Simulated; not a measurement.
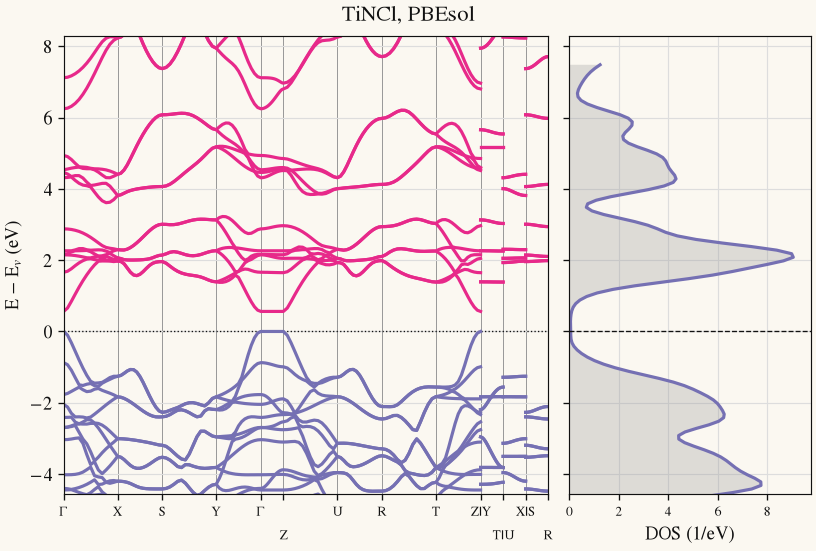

Band structure and density of states. Energies are counted from the top of the valence band. The DOS curve is built from the levels of the k mesh with Gaussians 0.55 eV wide, which also blur the band edges; ripples of that width can come from the mesh.

> Which Bravais lattice do the labels of the path belong to?

A primitive orthorhombic lattice: the path Γ–X–S–Y–Γ–Z–U–R–T–Z|Y–T|U–X|S–R runs through the special points of its Brillouin zone.

System: TiNCl, space group Pmmn (No. 59), 6 atoms in the cell.

```cif
data_structure
_symmetry_space_group_name_H-M 'Pmmn:1'
_symmetry_Int_Tables_number 59
_cell_length_a 3.2580
_cell_length_b 3.9370
_cell_length_c 7.8030
_cell_angle_alpha 90.000
_cell_angle_beta 90.000
_cell_angle_gamma 90.000
_cell_volume 100.09
loop_
_atom_site_label
_atom_site_type_symbol
_atom_site_symmetry_multiplicity
_atom_site_Wyckoff_symbol
_atom_site_fract_x
_atom_site_fract_y
_atom_site_fract_z
_atom_site_occupancy
Ti1 Ti 2 b 0.50000 0.00000 0.90000 1
Cl1 Cl 2 a 0.00000 0.00000 0.67000 1
N1 N 2 a 0.00000 0.00000 0.05000 1
```

Method: PBEsol, built-in PAW, no spin polarisation, no spin-orbit coupling, 8×7×4 k mesh, 420 eV cutoff, Fermi-Dirac smearing of 0.05 eV.

> What does the band structure say about the gap?

The bands leave a gap. The gap along this path is 0.56 eV and direct: both edges lie at Γ.

> What are the direct gaps at U, X and S?

The direct gaps are 3.22 eV at U, 3.23 eV at X and 4.23 eV at S.

The PAW data sets were made with another functional. LDA, GGA and most meta-GGA functionals understate gaps. In reduced coordinates of the cell that was run, X is (0.5, 0, 0), S is (0.5, 0.5, 0), Y is (0, 0.5, 0), Z is (0, 0, 0.5), U is (0.5, 0, 0.5), R is (0.5, 0.5, 0.5) and T is (0, 0.5, 0.5).

Cost: a run of the PBEsol band structure behind this (6 atoms in its input) took 27 s of wall time on one thread of Intel Xeon at 2.3 GHz, with a peak memory of 0.58 GiB. The command was `dft run input.yaml --threads 1 --pin off --max-ram 3584MiB --backend cpu --events-out ev --progress --plain --runs-dir out`. The host was shared, and the program was a development build.
